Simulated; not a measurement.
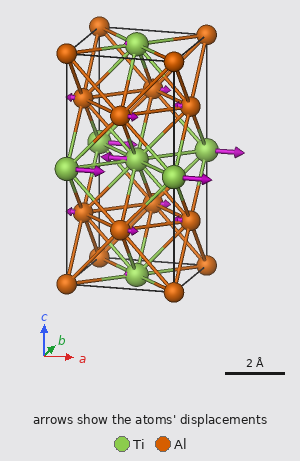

One vibrational mode of crystalline Ti3Al5 at the zone centre. The purple arrows give the relative displacements of the atoms. A ball-and-stick model of the cell of the calculation, seen slightly off an axis.

The calculation used DFT LDA, scalar-relativistic, plane waves, PAW. (plane-wave cutoff 420 eV; k-point mesh 12 × 12 × 4; occupations fermi dirac; smearing width 0.15 eV; no spin polarisation)

The frequencies depend somewhat on the k-mesh and the smearing.

Describe the mode and give its frequency.

Answer. This is the E_u mode (doubly degenerate; one member of the set is drawn) at 8.77 THz, optical level 9 of 14, counted from below, infrared-active by symmetry. The Al (1a) atoms hardly move; the kinetic energy is shared as Ti 87 %, Al 13 %. In this calculation the crystal has no gap, so free carriers would screen its infrared response.

Time and hardware: the LDA phonon run behind this took 16 min of wall time on 4 threads of Intel Xeon 6975P-C (Granite Rapids), with a peak memory of 4.3 GiB. The host was shared with other jobs. The program was a development build.
